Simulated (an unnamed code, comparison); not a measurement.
System: Ga₂O₃ (alpha, corundum), space group R-3c (No. 167).

Calculation (unnamed code): density functional and related methods for the ideal system with static nuclei, beside a published experiment.

The measurement: near-infrared to ultraviolet ellipsometry; earlier ellipsometry study, value held fixed here.

Settings: PBE: 420 eV, k mesh 9×9×9, own relaxed cell; PBE on the r2SCAN cell: 420 eV, k mesh 6×6×6; PBEsol: 420 eV, k mesh 6×6×6, own relaxed cell; r2SCAN: 500 eV, k mesh 6×6×6, own relaxed cell; r2SCAN on the r2SCAN cell: 500 eV, k mesh 6×6×6.

What does the calculation give for the high-frequency dielectric constant perpendicular to c (ordinary) by several levels of theory beside the measured value? The cases: PBE; PBE on the r2SCAN cell; PBEsol; r2SCAN; r2SCAN on the r2SCAN cell.

The measured value is 3.86. About equally near: r2SCAN; r2SCAN on the r2SCAN cell. From nearest to farthest: r2SCAN 4.043 (+4.7 %); r2SCAN on the r2SCAN cell 4.043 (+4.7 %); PBE on the r2SCAN cell 4.382 (+14 %); PBEsol 4.483 (+16 %); PBE 4.566 (+18 %). All levels lie above the measurement.

```json
{"source": "PBE", "high frequency dielectric constant": "4.566"}
{"source": "PBE on the r2SCAN cell", "high frequency dielectric constant": "4.382"}
{"source": "PBEsol", "high frequency dielectric constant": "4.483"}
{"source": "r2SCAN", "high frequency dielectric constant": "4.043"}
{"source": "r2SCAN on the r2SCAN cell", "high frequency dielectric constant": "4.043"}
{"source": "measured", "high frequency dielectric constant": "3.860"}
```

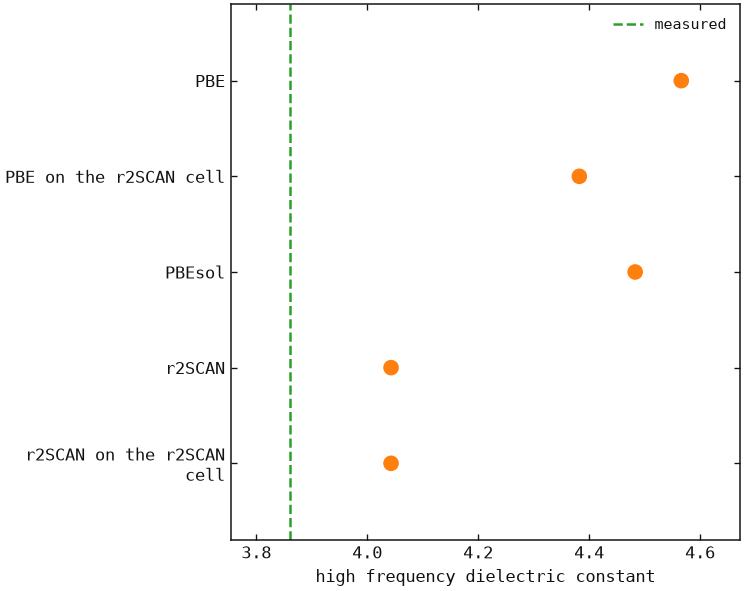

Caveats: measured value quoted from an earlier experiment; about the measurement: extrapolated from near-infrared ellipsometry; infrared ellipsometry in another work gave 3.75; about the measurement and the calculation: same quantity and direction; the measured value is extrapolated from the near infrared; runs made as convergence tests (coarser mesh, lower cutoff, thinner slab) are left out here.

Notes kept with the whole set of runs made for this paper; some concern runs or levels that aren't shown here:
- Warning in the output of PBE, coarse k mesh gamma on 3×3×3: WARN: field response: ε∞ stands inside a basis, on 6×6×6 points; the force constants stand on the 3×3×3 k-mesh, whose period is 10.74 times the interband length at k = (0.0000, 0.0000, 0.0000), direct gap 2.636 eV, under 14: take them and everything formed from them as unconverged, and compare with a denser kpoints.mp_grid
- The levels marked 'coarse k mesh' or 'cutoff lowered' are unconverged on purpose, to show what the saving costs.
- The runs used are flagged as follows: the k mesh is coarse for the response to a field (PBE, coarse k mesh gamma on 3×3×3).
- A check of the database entry that serves as start cell says: measured hot, at 773 K. It is no reference to that extent; relaxed levels don't depend on it.
- Finished on this crystal but giving none of the quantities compared: PBEsol+SOC, G0W0 on PBE, dielectric-dependent PBE0, r2SCANh.

Timing: 12 of the runs behind this (unnamed code) took 10 s to 38 min of wall time each (median 1.9 min), on 1 to 4 threads of various AMD EPYC, Arm Neoverse and Intel Xeon processors. Of these: PBEsol cell relaxation (10 atoms), 10 s on 4 threads; r2SCAN cell relaxation (10 atoms), 12 s on 4 threads; PBE cell relaxation (2 runs, 10 atoms), 10 to 34 s each on 1 to 4 threads; r2SCAN phonon run, 7.7 min on 4 threads; PBEsol phonon run, 8.7 min on 4 threads; PBE phonon run (2 runs), 3.3 to 38 min each on 1 to 4 threads. Launch command of the longest: `dft run input.yaml --threads 4 --pin off --max-ram 10240MiB --backend cpu --events-out ev --progress --plain --runs-dir out`. Each time covers all that its run computed. The hosts were shared, and the unnamed code was a development build.
